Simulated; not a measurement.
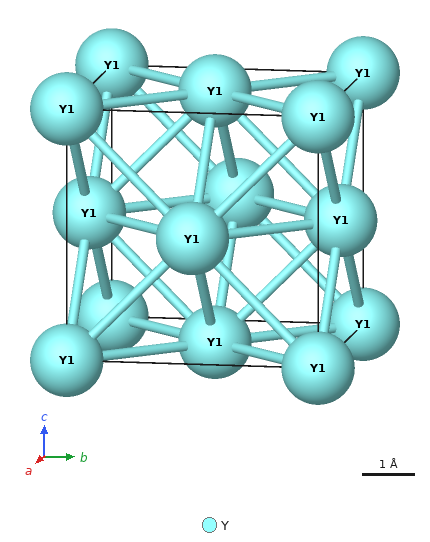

Figure 1. The structure as given in the input (ball-and-stick view of the cell 4 times as large as that of the calculation, set on its symmetry axes, seen slightly off an axis; atoms are numbered from 1 in the order of the input). An atom can appear more than once, as a periodic image. Near neighbours in the periodic cell (some may lie outside the picture): Y has 12 Y at 3.51 Å.

## Geometry relaxation of Y

Y (1 atom in the cell), computed with DFT r2SCAN, scalar-relativistic, plane waves, PAW, no spin polarisation.

The structure derives from an entry of the Crystallography Open Database. Figures and captions count atoms from 1; the log counts them from 0 in places.

Output
```
Engine: dft, aarch64-unknown-linux-gnu
Pseudopotentials: kind: paw
Pseudopotential: Y, paw, valence charge 11, recommended cutoff 500 eV (meta_gga), Y.paw
Functional definition: r2SCAN
  parameter k0 = 0.174
  parameter k1 = 0.065
  parameter a1 = 4.9479
  exchange = r2scan_x(k0 = k0, k1 = k1, a1 = a1)
  correlation = r2scan_c
Crystal: 1 atoms, lattice volume = 30.691 Å³
Basis set: ecut = 500 eV, 749 PW (Γ), exchange–correlation on 108×108×108 points (64 copies of the dense FFT grid, shifted against one another)
Bands: 10, of which v1, the nominal top of the filled ones, is band 6 counted from 1 (5 counted from 0)
Symmetry: 48 space group operations
Space group: Fm-3m (ITA 225), of the structure as read, at distance tolerance 3.1e-5 Å
k-points: 104 of 2744
Non-local potential: Y, projectors of the file, l = 0: 3, l = 1: 2, l = 2: 2, l = 3: 1
PAW form: soft (Blöchl's): semilocal exchange-correlation on the pseudo side does not see the compensation charge
PAW frozen core: Y, regenerated for the run's functional (the file was generated under x = pbe(κ = 0.804, μ = 0.2195149727645171), c = pbe(β = 0.06672455060314922))
PAW one-centre angular grid: Y, 590 points (default); XC on 160 Gauss nodes
Initial density: superposition of atomic densities (neutral atoms: chi_scale 0, normalization atom), corrected by the library's trained network
Initial wavefunctions: pseudopotential atomic-orbital guess
Functional: x = r2scan, c = r2scan; τ floored in thin density (d = 2e-4 eV/Å³)
SCF iter   1: F=—  HF=-3859.609830 eV  |F-HF|=—  |Δ(HF+E_count)|=         —  Δρ=4.17e-3  dr2=2.91e-3  dr2_τ=1.86e-3  ethr=1.77e-3  ⟨swp⟩=5.0  Hψ=6007  notcnv=0
preconditioner: auto → none  [metal: Δε(μ)=0.020 eV  Ē_g=4.985 eV  σ=0.100 eV  W_gap=0.11  n_scr=8 (ndim 8)  ℏωp=11.6 eV  f_vac=0.000  D(μ)=1.55/eV (n_scr^D=14)  sad-step TF]
SCF iter   2: F=—  HF=-3859.638783 eV  |F-HF|=—  |Δ(HF+E_count)|=   2.90e-2  Δρ=2.64e-3  dr2=1.25e-3  dr2_τ=5.26e-5  ethr=2.65e-5  ⟨swp⟩=2.0  Hψ=2796  notcnv=0  defer=27
SCF iter   3: F=—  HF=-3859.639413 eV  |F-HF|=—  |Δ(HF+E_count)|=   6.30e-4  Δρ=2.43e-4  dr2=2.06e-5  dr2_τ=5.93e-6  ethr=1.13e-5  ⟨swp⟩=2.0  Hψ=1435  notcnv=0  defer=27
SCF iter   4: F=—  HF=-3859.639473 eV  |F-HF|=—  |Δ(HF+E_count)|=   6.01e-5  Δρ=1.01e-4  dr2=2.64e-6  dr2_τ=1.28e-7  ethr=1.88e-7  ⟨swp⟩=2.0  Hψ=1585  notcnv=0  defer=27
SCF iter   5: F=—  HF=-3859.639478 eV  |F-HF|=—  |Δ(HF+E_count)|=   4.46e-6  Δρ=2.81e-5  dr2=1.43e-7  dr2_τ=1.04e-8  ethr=2.40e-8  ⟨swp⟩=2.0  Hψ=1586  notcnv=0  defer=27
SCF iter   6: F=-3859.639478 eV  HF=-3859.639478 eV  |F-HF|=2.81e-8  |Δ(HF+E_count)|=   2.86e-7  Δρ=9.72e-6  dr2=1.89e-8  dr2_τ=3.24e-10  ethr=9.09e-10  ⟨swp⟩=9.4  Hψ=6309  notcnv=0
SCF 1 converged in 6 iterations: F = -3859.639478 eV  dr2 = 1.89e-8
  greatest PAW one-centre occupation: 0.996 electrons in one spin orbital (limit 2), on the Y atom at site 0 (counted from 0), in its partial waves of l = 0
relax step   1: F+E_penalty+E_count = -3859.63947789 eV  Δ(F+E_penalty+E_count) = +0.000e0 eV  max|allowed force component| = 0.000e0 eV/Å  Δτ_max = 0.0000 Å  P = +3.340 GPa  Ω = 30.691 Å³  (6 SCF iters, dr2 threshold 1.00e-7 eV, accepted)
Crystal: 1 atoms, lattice volume = 33.096 Å³
Basis set: ecut = 500 eV, 869 PW (Γ), exchange–correlation on 108×108×108 points (64 copies of the dense FFT grid, shifted against one another)
Initial density: handed on by an earlier stage of this run
Initial wavefunctions: those handed on with the density
iter 1 solved again at ethr=8.10e-6 eV; its pass at ethr=3.10e-3 eV (dr2=8.91e-4 eV) is discarded
SCF iter   1: F=—  HF=-3859.577625 eV  |F-HF|=—  |Δ(HF+E_count)|=         —  Δρ=2.22e-3  dr2=9.42e-4  dr2_τ=3.73e-2  ethr=8.10e-6  ⟨swp⟩=1.1  Hψ=7488  notcnv=0
preconditioner: auto → none  [metal: Δε(μ)=0.033 eV  Ē_g=4.660 eV  σ=0.100 eV  W_gap=0.18  n_scr=8 (ndim 8)  ℏωp=11.2 eV  f_vac=0.000  D(μ)=1.52/eV (n_scr^D=14)]
SCF iter   2: F=—  HF=-3859.663722 eV  |F-HF|=—  |Δ(HF+E_count)|=   8.61e-2  Δρ=6.12e-4  dr2=1.24e-4  dr2_τ=8.06e-5  ethr=8.10e-6  ⟨swp⟩=2.0  Hψ=2080  notcnv=0
SCF iter   3: F=—  HF=-3859.663760 eV  |F-HF|=—  |Δ(HF+E_count)|=   3.80e-5  Δρ=3.50e-4  dr2=3.26e-5  dr2_τ=1.64e-6  ethr=1.12e-6  ⟨swp⟩=2.4  Hψ=1492  notcnv=0
SCF iter   4: F=—  HF=-3859.663790 eV  |F-HF|=—  |Δ(HF+E_count)|=   3.03e-5  Δρ=3.83e-5  dr2=2.37e-7  dr2_τ=5.40e-8  ethr=2.96e-7  ⟨swp⟩=2.7  Hψ=1586  notcnv=0
SCF iter   5: F=-3859.663790 eV  HF=-3859.663790 eV  |F-HF|=1.47e-8  |Δ(HF+E_count)|=   4.06e-7  Δρ=2.08e-5  dr2=9.05e-8  dr2_τ=2.28e-8  ethr=9.09e-10  ⟨swp⟩=8.9  Hψ=6500  notcnv=0
SCF 2 converged in 5 iterations: F = -3859.663790 eV  dr2 = 9.05e-8
relax step   2: F+E_penalty+E_count = -3859.66379030 eV  Δ(F+E_penalty+E_count) = -2.431e-2 eV  max|allowed force component| = 0.000e0 eV/Å  Δτ_max = 0.0000 Å  P = +0.105 GPa  Ω = 33.096 Å³  energy of the carried Pulay correction = -3.336e-4 eV  (5 SCF iters, dr2 threshold 1.00e-7 eV, accepted)
Crystal: 1 atoms, lattice volume = 33.180 Å³
iter 1 solved again at ethr=1.85e-8 eV; its pass at ethr=3.10e-3 eV (dr2=2.04e-6 eV) is discarded
SCF iter   1: F=—  HF=-3859.663709 eV  |F-HF|=—  |Δ(HF+E_count)|=         —  Δρ=8.78e-5  dr2=1.57e-6  dr2_τ=4.02e-5  ethr=1.85e-8  ⟨swp⟩=2.0  Hψ=7148  notcnv=0
preconditioner: auto → none  [metal: Δε(μ)=0.011 eV  Ē_g=4.673 eV  σ=0.100 eV  W_gap=0.06  n_scr=8 (ndim 8)  ℏωp=11.2 eV  f_vac=0.000  D(μ)=1.55/eV (n_scr^D=14)]
SCF iter   2: F=—  HF=-3859.663809 eV  |F-HF|=—  |Δ(HF+E_count)|=   9.98e-5  Δρ=1.91e-5  dr2=8.57e-8  dr2_τ=8.99e-8  ethr=1.43e-8  ⟨swp⟩=2.0  Hψ=1625  notcnv=0
SCF iter   3: F=-3859.663809 eV  HF=-3859.663809 eV  |F-HF|=2.86e-8  |Δ(HF+E_count)|=   9.19e-8  Δρ=1.05e-5  dr2=2.08e-8  dr2_τ=2.39e-9  ethr=2.50e-10  ⟨swp⟩=8.5  Hψ=6198  notcnv=0
SCF 3 converged in 3 iterations: F = -3859.663809 eV  dr2 = 2.08e-8
relax step   3: F+E_penalty+E_count = -3859.66380887 eV  Δ(F+E_penalty+E_count) = -1.858e-5 eV  max|allowed force component| = 0.000e0 eV/Å  Δτ_max = 0.0000 Å  P = +0.008 GPa  Ω = 33.180 Å³  energy of the carried Pulay correction = -3.448e-4 eV  (3 SCF iters, dr2 threshold 2.75e-8 eV, accepted)
Initial wavefunctions: pseudopotential atomic-orbital guess (no wavefunctions were taken with the density)
iter 1 solved again at ethr=8.61e-8 eV; its pass at ethr=3.10e-3 eV (dr2=9.47e-6 eV) is discarded
SCF iter   1: F=—  HF=-3859.664185 eV  |F-HF|=—  |Δ(HF+E_count)|=         —  Δρ=1.20e-4  dr2=5.18e-7  dr2_τ=4.01e-6  ethr=8.61e-8  ⟨swp⟩=3.0  Hψ=9153  notcnv=0
preconditioner: auto → none  [metal: Δε(μ)=0.010 eV  Ē_g=4.673 eV  σ=0.100 eV  W_gap=0.06  n_scr=8 (ndim 8)  ℏωp=11.2 eV  f_vac=0.000  D(μ)=1.55/eV (n_scr^D=14)]
SCF iter   2: F=—  HF=-3859.664187 eV  |F-HF|=—  |Δ(HF+E_count)|=   2.09e-6  Δρ=6.15e-5  dr2=1.39e-7  dr2_τ=1.81e-7  ethr=4.71e-9  ⟨swp⟩=2.1  Hψ=1535  notcnv=0
SCF iter   3: F=—  HF=-3859.664187 eV  |F-HF|=—  |Δ(HF+E_count)|=   2.52e-7  Δρ=2.11e-6  dr2=7.24e-10  dr2_τ=6.73e-10  ethr=1.26e-9  ⟨swp⟩=2.2  Hψ=1621  notcnv=0
SCF iter   4: F=—  HF=-3859.664187 eV  |F-HF|=—  |Δ(HF+E_count)|=   6.08e-9  Δρ=9.75e-7  dr2=1.76e-10  dr2_τ=3.91e-11  ethr=6.58e-12  ⟨swp⟩=2.0  Hψ=1622  notcnv=0
SCF iter   5: F=—  HF=-3859.664187 eV  |F-HF|=—  |Δ(HF+E_count)|=  6.56e-10  Δρ=3.14e-7  dr2=1.68e-11  dr2_τ=4.38e-12  ethr=1.60e-12  ⟨swp⟩=2.0  Hψ=1623  notcnv=0
SCF iter   6: F=-3859.664187 eV  HF=-3859.664187 eV  |F-HF|=1.82e-12  |Δ(HF+E_count)|=  8.82e-11  Δρ=8.07e-8  dr2=1.03e-12  dr2_τ=1.46e-13  ethr=1.00e-12  ⟨swp⟩=5.0  Hψ=3350  notcnv=0
SCF 4 converged in 6 iterations: F = -3859.664187 eV  dr2 = 1.03e-12
relax step   4: F+E_penalty+E_count = -3859.66418743 eV  Δ(F+E_penalty+E_count) = -3.786e-4 eV  max|allowed force component| = 0.000e0 eV/Å  Δτ_max = 0.0000 Å  P = +0.013 GPa  Ω = 33.180 Å³  stress off target by 1.31e-2 GPa  SCF on the basis re-selected at this cell (its energy is not comparable with the rows above)  (6 SCF iters)
```

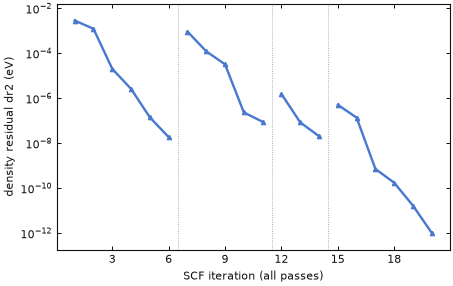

Figure 2. Convergence of the self-consistent field: density residual dr2 against the SCF iteration. The dotted lines part the SCF passes of the relaxation: geometry steps, rejected trials and re-solves on a re-selected basis. The passes take 6, 5, 3 and 6 iterations.

```
basis re-selected at this cell: Δ(F+E_penalty+E_count) = -3.786e-4 eV, ΔP = +0.005 GPa vs the last step (what re-selecting the basis moved, of the pressure what is left beyond the Pulay correction that the steps carried, after the strain that the cell walked since its last selection, with what the two solves' SCF thresholds leave and, on support functions, any second-order correction that the steps lacked; it is no measure of the basis error at this ecutwfc). This SCF's stress stands 1.31e-2 GPa from its target on what of the cell is left free (relax.cell.stress_tol is 5.00e-2 GPa) and its largest allowed force component is 0.00e0 eV/Å (relax.f_tol is 5.00e-3 eV/Å): within both
SCF converged after 6 iterations
Free energy (F): -3859.664187 eV
Harris-Foulkes:  -3859.664187 eV  (|F-HF|=1.82e-12)
Internal energy: -3859.656451 eV  (E = F + TS)
E sigma→0 (E₀):  -3859.660319 eV
Entropy (-TS):   -0.007737 eV (-7.737 meV/atom)
Fermi energy:    9.323873 eV
--- Per-component energies (eV) ---
  E_band       = -131.106874
  E_kinetic    = 303.874503
  E_local      = -616.375805  (includes V_loc(G=0)·N_el)
  E_nonlocal   = 49.933133
  E_hartree    = 194.984388
  E_xc         = -167.216074
  E_vxc        = -221.025653  (∫ρ·V_xc dr)
  E_paw        = -2841.658444  (= ΣΔE_a)
  E_vpaw       = -49.619209  (= ΣTr[D̂ρ^β])
  E_aug_tail   = 0.000003  (compensation charges beyond the density's cutoff)
  E_vtau       = 12.137381  (kinetic-family band-sum trace: ∫τ·v_τ [+ j·A + Jᵃ·Aᵃ] dr)
  E_ewald      = -783.044201
  E_core_change = -0.153953  (= ΣΔE_core)
  E_smearing   = -0.007737  (= −TS)
  E_closure    = -0.000000  (closes the sum)
  Σ components = -3859.664187   (vs F -3859.664187, Δ=0.00e0)
--- Forces (eV/Å), atoms counted from 1 ---
  atom   1  Y      0.00000000    -0.00000000    -0.00000000
  max |Σ_I F_I| component: 8.22e-33 eV/Å
--- Stress (GPa, compression-positive) ---
        0.013083       0.000000      -0.000000
        0.000000       0.013083       0.000000
       -0.000000       0.000000       0.013083
  P = ⅓ Tr σ = 0.0131 GPa (0.131 kbar)
--- Band table (eV; the first three rows and the last of 104) ---
  k-point 0: bands = ["-34.9249", "-13.9712", "-13.9712", "-13.9712", "4.3307", "11.3281", "11.3281", "11.3281", "13.4173", "13.4173"]
  k-point 1: bands = ["-34.9217", "-14.0004", "-13.9748", "-13.9748", "4.4607", "11.1681", "11.3891", "11.3891", "13.3457", "13.3457"]
  k-point 2: bands = ["-34.9127", "-14.0814", "-13.9849", "-13.9849", "4.8354", "10.7777", "11.5294", "11.5294", "13.2129", "13.2129"]
  k-point 103: bands = ["-34.8381", "-14.3707", "-14.2981", "-14.1766", "8.4687", "9.3036", "9.8673", "12.3142", "15.2462", "16.7542"]
--- Relaxed structure (3 steps of the walk, 3 accepted, 1 SCFs on fresh bases) ---
  F+E_penalty+E_count = -3859.66418743 eV   max|allowed force component| = 0.000e0 eV/Å   (the final SCF, on the basis selected at the relaxed cell)
  cell:  # Å, volume = 33.1804 Å³
    - [-5.46160189775996e-34, 2.5504521290799818, 2.5504521290799818]
    - [2.5504521290799818, 3.654337129842306e-34, 2.5504521290799818]
    - [2.5504521290799818, 2.5504521290799818, -5.819870243822932e-34]
  atoms:
    - { symbol: Y, position: [0.0, 0.0, 0.0] }
```

Trajectory as extended XYZ (Å, eV, eV/Å), 4 frames, from step=1 to step=4
```
1
Lattice="0.0000 2.4850 2.4850 2.4850 0.0000 2.4850 2.4850 2.4850 0.0000" Properties=species:S:1:pos:R:3:forces:R:3 step=1 energy=-3859.63948 pressure_GPa=3.34
Y     0.0000    0.0000    0.0000    0.0000   0.0000   0.0000
1
Lattice="0.0000 2.5483 2.5483 2.5483 0.0000 2.5483 2.5483 2.5483 0.0000" Properties=species:S:1:pos:R:3:forces:R:3 step=2 energy=-3859.66379 pressure_GPa=0.10
Y     0.0000    0.0000    0.0000    0.0000   0.0000   0.0000
1
Lattice="0.0000 2.5505 2.5505 2.5505 0.0000 2.5505 2.5505 2.5505 0.0000" Properties=species:S:1:pos:R:3:forces:R:3 step=3 energy=-3859.66381 pressure_GPa=0.01
Y     0.0000    0.0000    0.0000    0.0000   0.0000   0.0000
1
Lattice="0.0000 2.5505 2.5505 2.5505 0.0000 2.5505 2.5505 2.5505 0.0000" Properties=species:S:1:pos:R:3:forces:R:3 step=4 energy=-3859.66419 pressure_GPa=0.01
Y     0.0000    0.0000    0.0000    0.0000   0.0000   0.0000
```

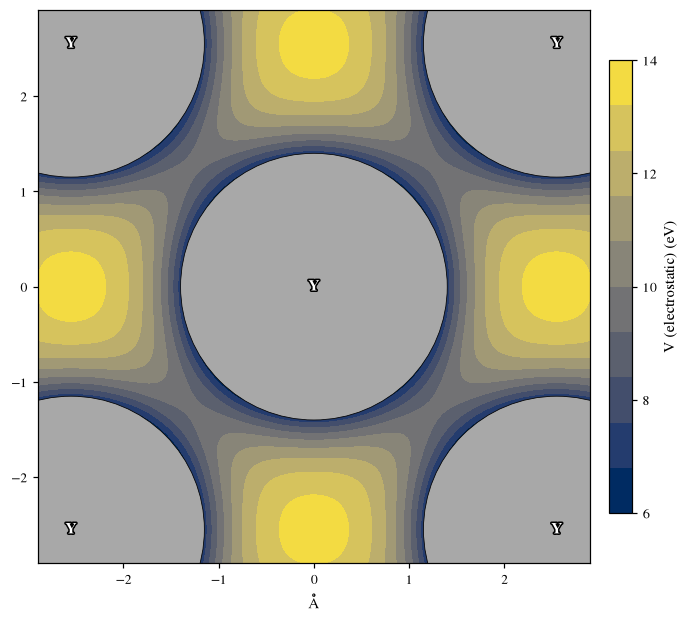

Figure 3. Electrostatic potential (local pseudopotential plus Hartree) felt by an electron on the (100) plane of the conventional cell. Grey discs, where drawn, cover atomic cores. Atoms in the plane: Y. Outside the cores the potential energy rises away from the atoms and is highest about 2.5 Å from the nearest atoms; outside the discs it spans about 7 eV, and its zero is arbitrary. In a PAW calculation such maps are meaningful between the atoms, not at the nuclei.

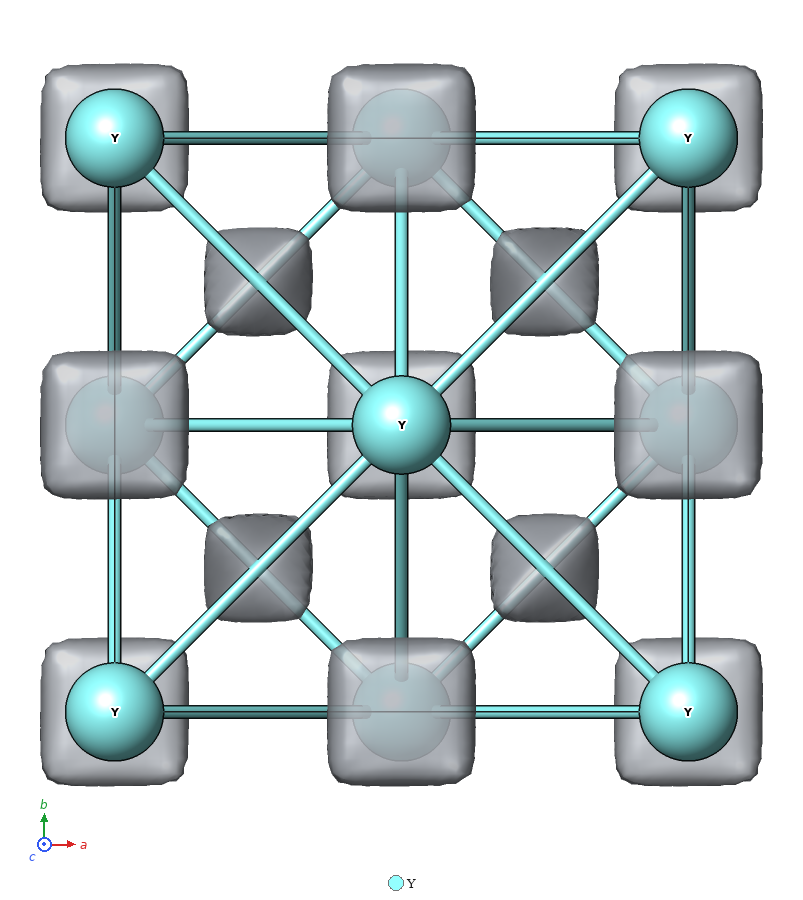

Figure 4. Isosurface of the ELF at 0.55 (grey), seen along the c axis. Only the valence region is drawn (cores and ρ < 0.01 e/Å³ removed). Sticks mark near contacts. The outline is the cell set on symmetry axes. Values along some short contacts: Y–Y (3.61 Å): the ELF is about 0.25 at the midpoint (no localised pair between them).

This output came from the following input.

Input
```yaml
crystal:
  lattice:
    - [0.0, 2.485, 2.485]
    - [2.485, 0.0, 2.485]
    - [2.485, 2.485, 0.0]
  atoms:
    - { symbol: "Y", position: [0.0, 0.0, 0.0] }
basis:
  ecutwfc: 500
kpoints:
  mp_grid: { grid: [14, 14, 14] }
hamiltonian:
  xc: r2scan
scf:
  occupations: { method: gaussian, width: 0.1 }
output:
  forces: true
  stress: true
  eigenvalues: true
  write_density: true
  write_potential: true
  elf: true
  volumetric_format: npy
relax:
  adjacent_minimum: "off"
  f_tol: 0.005
  max_steps: 80
  cell: { stress_tol: 0.05 }
```

Command:
```bash
dft run input.yaml --threads 1 --pin off --max-ram 2560MiB --backend cpu --events-out ev --progress --plain --runs-dir out
```

Results in brief

- outcome: converged
- space group (tolerance 0.01 Å): Fm-3m (225)
- electrons treated: 11
- free energy: −3859.6642 eV
- Fermi energy: 9.324 eV
- gap on the k-point mesh: none (metallic)
- pressure: 0.01 GPa
- final volume: 33.18 Å³
- largest force (length of the vector) at the end: under 0.001 eV/Å
- final cell: a = 3.607 Å, b = 3.607 Å, c = 3.607 Å, α = 60.00°, β = 60.00°, γ = 60.00°
- hardware: 1 thread of Arm Neoverse V2, 24 GiB of memory available, shared host
- wall time: 16 s
- peak memory: 0.4 GiB
